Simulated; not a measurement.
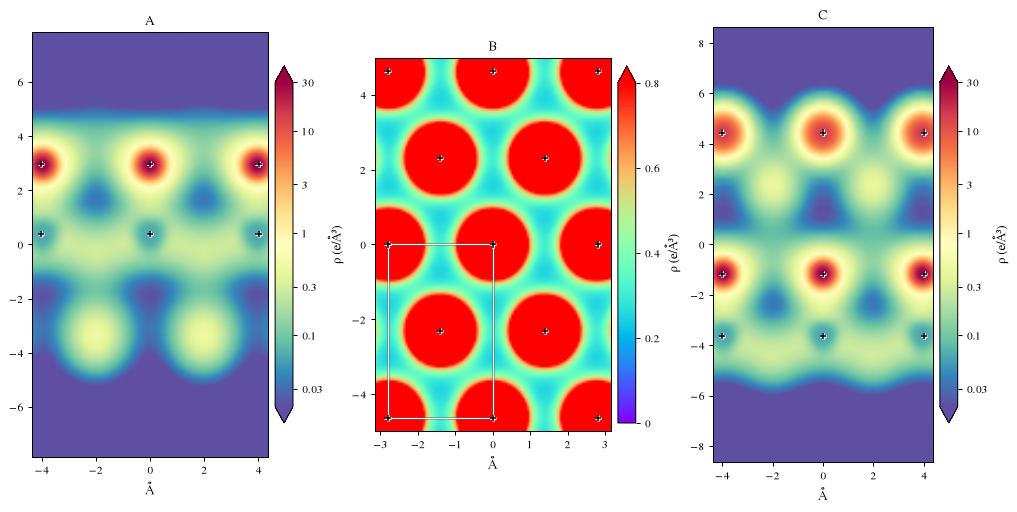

The valence electron density of 3 systems, each on a plane through atoms (crosses mark nuclei in the plane).

Method: DFT PBEsol, scalar-relativistic, plane waves, PAW.

System 1: Al$_{3}$As$_{3}$Au (slab), the (010) plane of the calculation cell, a cut from vacuum to vacuum. Relaxed with some atoms or directions held in place (force components of up to 0.5 eV/Å remain); spin-polarised.

```cif
data_structure
_symmetry_space_group_name_H-M 'P 1'
_symmetry_Int_Tables_number 1
_cell_length_a 4.0125
_cell_length_b 4.0125
_cell_length_c 26.3715
_cell_angle_alpha 90.000
_cell_angle_beta 90.000
_cell_angle_gamma 120.000
_cell_volume 367.71
loop_
_atom_site_label
_atom_site_type_symbol
_atom_site_fract_x
_atom_site_fract_y
_atom_site_fract_z
_atom_site_occupancy
As1 As 0.00000 0.00000 0.32232 1
Al1 Al 0.33333 0.66667 0.35338 1
As2 As 0.33333 0.66667 0.44655 1
Al2 Al 0.66667 0.33333 0.47753 1
As3 As 0.66667 0.33333 0.57092 1
Al3 Al 0.00000 0.00000 0.61049 1
Au1 Au 0.33333 0.66667 0.65920 1
```

System 2: AlAs (slab), the (010) plane of the calculation cell, a cut from vacuum to vacuum. Relaxed with some atoms or directions held in place (force components of up to 0.8 eV/Å remain).

```yaml
crystal:
  lattice:
    - [4.01255, 0.00000, 0.00000]
    - [-2.00627, 3.47497, 0.00000]
    - [0.00000, 0.00000, 24.37152]
  atoms:
    - { symbol: As, position: [0.00000, 0.00000, 0.34877] }
    - { symbol: Al, position: [0.33333, 0.66667, 0.38237] }
    - { symbol: As, position: [0.33333, 0.66667, 0.48320] }
    - { symbol: Al, position: [0.66667, 0.33333, 0.51336] }
    - { symbol: As, position: [0.66667, 0.33333, 0.61913] }
    - { symbol: Al, position: [0.00000, 0.00000, 0.64672] }
```

System 3: Rh, the (101̄) plane of the conventional cell. Space group I4/mmm; changed on purpose from its base cell (strain +0.050 along x and y, -0.025 along z, atoms carried along); computed pressure about −17 GPa in this cell; computed without spin polarisation.

### Which map belongs to which system?

Panel A is system 2, AlAs: the plane holds Al and As. Al–As (2.58 Å): ρ is about 0.36 e/Å³ halfway. Panel B is system 3, Rh: the plane holds Rh. Rh–Rh (2.71 Å): ρ at the midpoint is about 0.35 e/Å³. Panel C is system 1, Al$_{3}$As$_{3}$Au: the plane holds Al, As and Au. Al–As (2.46 Å): the density is about 0.45 e/Å³ at the midpoint.

Wall time of the runs: PBEsol single point, 10 s; PBEsol relaxation (2 runs, 6 to 7 atoms), 37 s to 2.2 min each. They ran on 2 threads of Arm Neoverse V2 or Intel Xeon Platinum 8259CL (Skylake/Cascade Lake). Launch command: `dft run input.yaml --threads 2 --pin off --max-ram 5120MiB --backend cpu --events-out ev --progress --plain --runs-dir out`. Each time covers all that its run computed. The hosts were shared, and the program was a development build.
